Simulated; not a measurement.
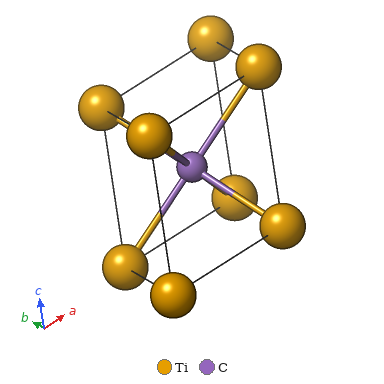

System: a slab cut from TiC (slab content Ti₈C₈), space group Fm-3m (No. 225). The picture shows the bulk cell.

Starting cell:
```yaml
crystal:
  lattice:
    - [0.00000, 2.14670, 2.14670]
    - [2.14670, 0.00000, 2.14670]
    - [2.14670, 2.14670, 0.00000]
  atoms:
    - { symbol: Ti, position: [0.00000, 0.00000, 0.00000] }
    - { symbol: C, position: [0.50000, 0.50000, 0.50000] }
```

Calculation: spacing and rumpling of the atomic planes of a slab cut from the relaxed bulk cell along the Miller plane (conventional indices), bottom to top, after all atoms relax, plane waves with PAW datasets, Γ-centred k mesh. Level: PBEsol, no spin polarisation.

| setting | value |
| --- | --- |
| space group in which the indices count | 225 |
| Miller index h | 1 |
| Miller index k | 1 |
| Miller index l | 0 |
| top plane | TiC |
| bottom plane | TiC |
| planes | 8 |
| surface cell | (1, 1) |
| slab thickness as cut | 10.63 Å |
| vacuum | 15 Å |
| surface area | 13.03 Å² |
| surface a | 3.036 Å |
| surface b | 4.293 Å |
| surface angle | 90 ° |
| slab atoms | 16 |
| wave cutoff | 420 eV |
| k mesh | 11×8×1 |
| occupations | Gaussian |
| smearing width | 0.1 eV |
| boundary | dipole corrected |

Describe the result: the spacing change of each pair of planes. The cases: 1–2; 2–3; 3–4; 4–5; 5–6; 6–7; 7–8.

The least value, −0.109 Å, is that of 1–2 and 7–8, and the largest, 0.054 Å, that of 2–3 and 6–7.

| pair of planes | spacing change (Å) | spacing to next (Å) |
| --- | --- | --- |
| 1–2 | −0.109 | 1.409 |
| 2–3 | 0.054 | 1.572 |
| 3–4 | −0.030 | 1.488 |
| 4–5 | 0.017 | 1.534 |
| 5–6 | −0.030 | 1.488 |
| 6–7 | 0.054 | 1.572 |
| 7–8 | −0.109 | 1.409 |

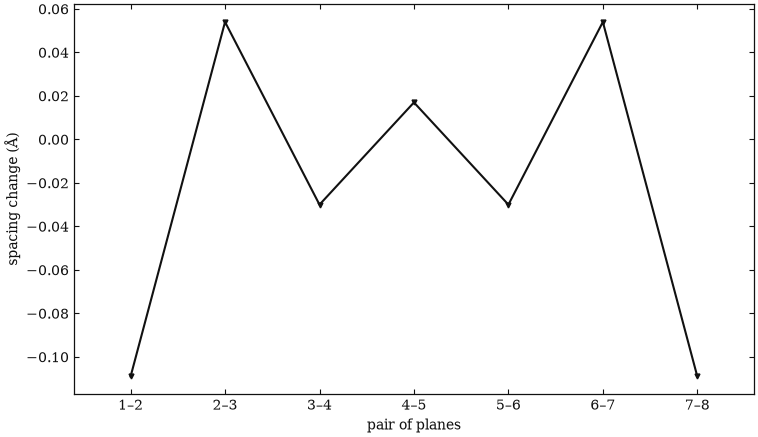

Note: coarse k mesh; k mesh lowers the symmetry; xc potential rough in thin density.

Wall times: PBEsol cell relaxation (2 atoms), 7.1 s on one thread of Intel Xeon Platinum 8488C (Sapphire Rapids); PBEsol single point (2 runs, 2 to 16 atoms), 3.2 to 61 s each on 2 threads of Arm Neoverse V2; PBEsol relaxation (16 atoms), 4.4 min on 2 threads of Arm Neoverse V2. Launch command of the longest: `dft run input.yaml --threads 2 --pin off --max-ram 5120MiB --backend cpu --events-out ev --progress --plain --runs-dir out`. Each time covers all that its run computed. The hosts were shared, so the times are rough. The program was a development build.
